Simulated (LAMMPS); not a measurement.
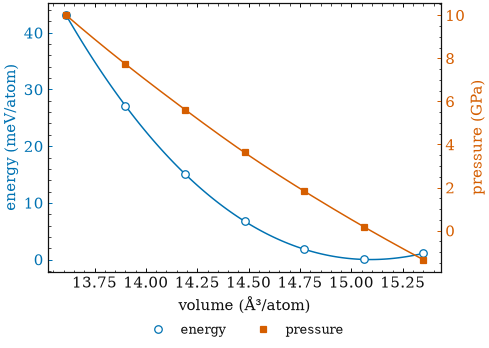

Energy and pressure against volume for Al₃Cu₂, space group P-3m1 (No. 164).

A third-order Birch–Murnaghan fit gives V0 = 15.09 Å³/atom, B0 = 82.1 GPa and B′ = 3.3. The energy is 43.14 meV/atom at volume 13.61 Å³/atom and 1.08 meV/atom at 15.35 Å³/atom; the lowest computed point is at volume 15.06 Å³/atom (0.02 meV/atom), and no other minimum shows. The pressure falls from 10.01 GPa at volume 13.61 Å³/atom to −1.34 GPa at 15.35 Å³/atom, and changes sign near 15.09 Å³/atom.

Calculation (LAMMPS 22 Jul 2025 update 4): interatomic potential or force field; energies at scaled volumes of the given cell, shape and fractions fixed unless a setting frees them, counted from the fit's minimum, third-order Birch-Murnaghan fit.

```tsv
setting	value
method	analytic-bond-order
potentials	AlCu.bop.table
```

Cell as given: a = 4.092 Å, b = 4.092 Å, c = 4.993 Å, α = 90.00°, β = 90.00°, γ = 120.00°; 5 atoms.

Caveats: the atomic fractions, and in a volume scan the shape, are frozen while scaling, which makes layered, chain and framework solids too stiff.

Run time: a run of the LAMMPS calculation behind this took 0.27 s on one thread of Intel Xeon 6975P-C (Granite Rapids). Command: `lmp -in in.lammps -log none -nocite`. The host was shared with other jobs, which can slow a run.
